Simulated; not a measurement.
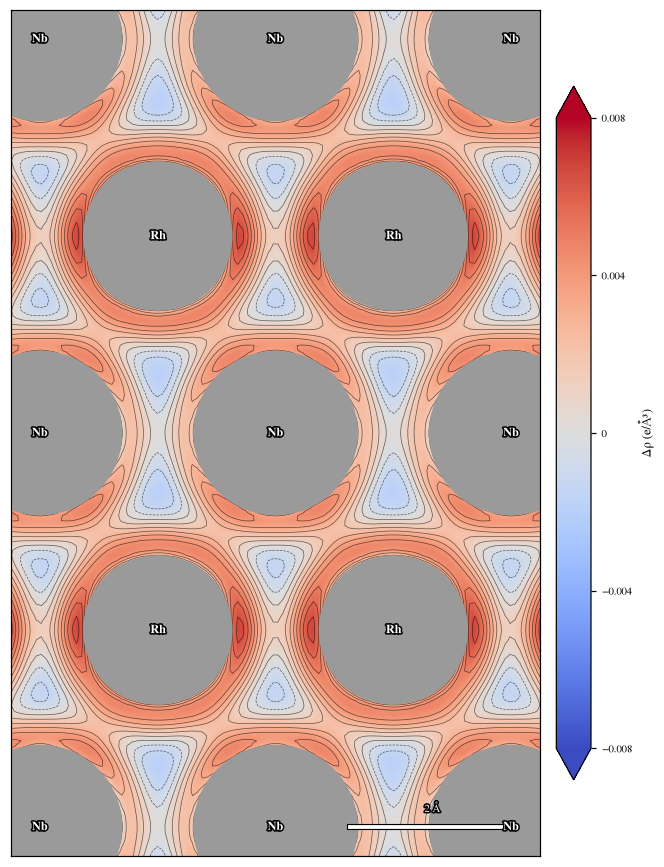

NbRh: difference of two self-consistent densities at the same geometry, ρ(LDA) − ρ(PBE), on the (101) plane of the conventional cell. Grey discs cover the cores, where the PAW densities can't be compared. Cores are masked to 1.0 Å (Nb) and 0.9 Å (Rh).

Space group P4/mmm.

Both runs: unnamed code, scalar-relativistic, plane waves and PAW, same cutoff, k-points and PAW files (made with PBE).

```cif
data_structure
_symmetry_space_group_name_H-M 'P 1'
_symmetry_Int_Tables_number 1
_cell_length_a 2.8420
_cell_length_b 2.8420
_cell_length_c 3.8090
_cell_angle_alpha 90.000
_cell_angle_beta 90.000
_cell_angle_gamma 90.000
_cell_volume 30.77
loop_
_atom_site_label
_atom_site_type_symbol
_atom_site_fract_x
_atom_site_fract_y
_atom_site_fract_z
_atom_site_occupancy
Nb1 Nb 0.00000 0.00000 0.00000 1
Rh1 Rh 0.50000 0.50000 0.50000 1
```

**How does the change of level move the electrons?**

Against PBE, and outside the masked cores, the largest gain, 0.006 e/Å³, lies 1.1 Å from a rhodium nucleus, and the largest loss, 0.004 e/Å³, lies 1.9 Å from a rhodium nucleus and 2.0 Å from a niobium one. Bader charges are Nb +0.97 and Rh −0.97 e with PBE and Nb +0.94 and Rh −0.94 e with LDA. Among metals such charges hang on how the charge between the atoms is shared out. At this volume the pressure is 8 GPa with PBE and −6 GPa with LDA.

Run times: two timed runs behind this (inputs of 2 atoms) needed 24 s of wall time each, on one thread of Arm Neoverse N1. Launch command: `dft run input.yaml --threads 1 --pin off --max-ram 2560MiB --backend cpu --events-out ev --progress --plain --runs-dir out`. The hosts were shared, and the program was a development build.
